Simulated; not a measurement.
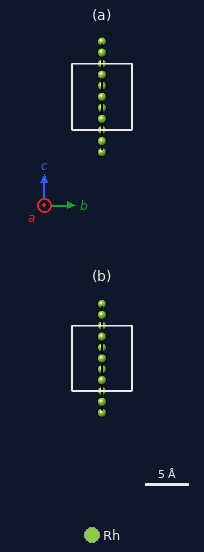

The structure of a wire of composition Rh before (top) and after (bottom) a relaxation, at one scale.

A ball-and-stick model of the 3 repeat of the cell, with the vacuum cut short, seen along the a axis.

Case: strip chain of atoms.

All numbers below come from an electronic-structure code, DFT PBE, scalar-relativistic, plane waves, PAW. (plane-wave cutoff 420 eV; k-point mesh 1 × 1 × 25; occupations gaussian; smearing width 0.05 eV; collinear spin; cell relaxed at fixed a, b, alpha, beta, gamma; force threshold 0.01 eV/Å; at most 45 steps)

> What changed between the two?

The largest moves relative to the structure's centre, 0.027 Å, are those of Rh atoms. Along the periodic axis the drawn cell goes c 7.751 → 7.618 Å (−1.7 %). Some distances before and after: Rh–Rh 2.546 → 2.489 Å, Rh–Rh 2.584 → 2.539 Å. The energy falls by 35.9 meV per cell of the calculation in 4 accepted moves (5 points after the start). The largest force component goes from 0.7 to 0.00059 eV/Å. At 1 point the geometry stayed and the basis and grid were re-selected for the new cell (energy shift of 0.4 meV per cell of the calculation at most each time).

Limits of the set-up: the k-point mesh may be coarse for a cell with partly filled bands.

The PBE cell relaxation behind this (2 atoms in its input) took 38 s of wall time on 2 threads of AMD EPYC 7R13 (Zen 3), with a peak memory of 0.63 GiB. Command: `dft run input.yaml --threads 2 --pin off --max-ram 5120MiB --backend cpu --events-out ev --progress --plain --runs-dir out`. The host was shared, and the program was a development build.
